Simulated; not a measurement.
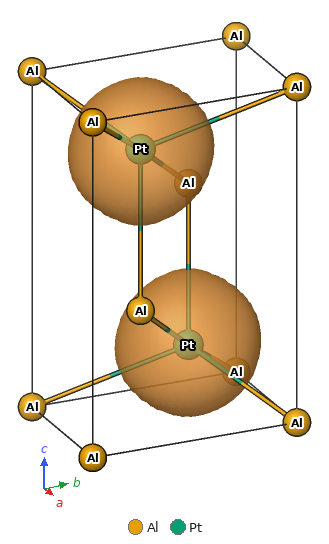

Figure 1: Al3Pt2. Isosurface of the valence pseudo-density at 0.6 e/Å³ (orange), seen slightly off an axis. Sticks mark near contacts.

Space group P-3m1; a structure from a database of computed crystals, not necessarily the ambient phase; computed without spin polarisation.

Computed with an electronic-structure code, DFT r2SCAN, scalar-relativistic, plane waves, PAW.

The density is the valence pseudo-density of a PAW calculation; it isn't the true density close to the nuclei.

### What does this surface tell about the bonding?

At this value the density breaks into separate islands; it holds about 65 % of the electrons treated as valence (semicore included). It bridges none of the near contacts. It is pinched off along the sampled Al–Pt (2.49 Å), Al–Pt (2.58 Å) and Al–Pt (2.69 Å) contacts. On the grid the lowest density along these lines, outside the cores, is 0.35 e/Å³ (Al–Pt, 2.49 Å), 0.28 e/Å³ (Al–Pt, 2.58 Å) and 0.23 e/Å³ (Al–Pt, 2.69 Å).

The r2SCAN cell relaxation behind this (5 atoms in its input) took 3.9 min on 2 threads of Intel Xeon at 2.5 GHz (Skylake/Cascade Lake), with a peak memory of 0.77 GiB. The host was shared, so the time is rough. The program was a development build.
